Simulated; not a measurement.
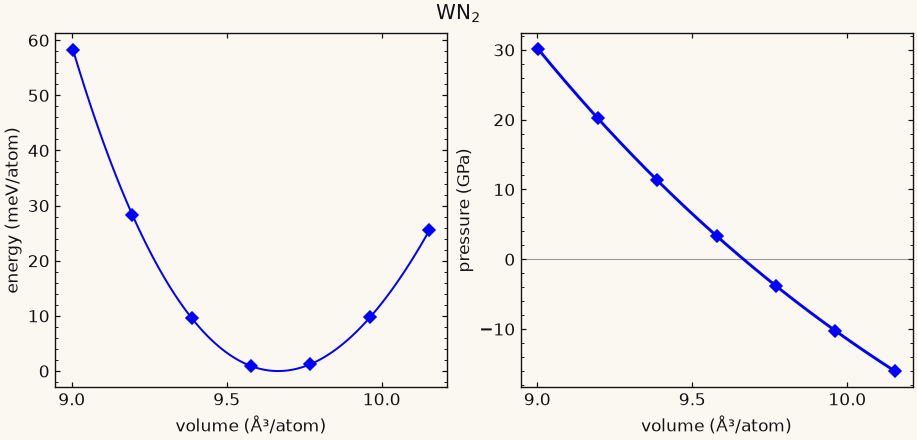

The figure shows the energy and pressure against volume for WN₂, space group P-6m2 (No. 187).

Cell as given: a = 2.916 Å, b = 2.916 Å, c = 3.901 Å, α = 90.00°, β = 90.00°, γ = 120.00°; 3 atoms.

Calculation: plane-wave DFT, no spin polarisation; energies at scaled volumes of the given cell, shape and fractions fixed, counted from the fit's minimum, third-order Birch-Murnaghan fit. Level: PBE.

k mesh 10×10×7; occupations Fermi–Dirac; smearing width 0.05 eV; potentials built-in PAW; wave cutoff 420 eV; density cutoff 1680 eV.

The numbers behind the figure:

```tsv
volume (Å³/atom)	energy (meV/atom)	pressure (GPa)
9.00	58.24	30.06
9.20	28.33	20.19
9.39	9.58	11.31
9.58	0.89	3.34
9.77	1.27	-3.82
9.96	9.72	-10.25
10.15	25.50	-16.02
```

Note: the atomic fractions, and in a volume scan the shape, are frozen while scaling, which makes layered, chain and framework solids too stiff.

Cost: the PBE equation of state behind this (3 atoms in its input) took 9.2 s (wall time) on 2 threads of Arm Neoverse V2. The host was shared, and the program was a development build.
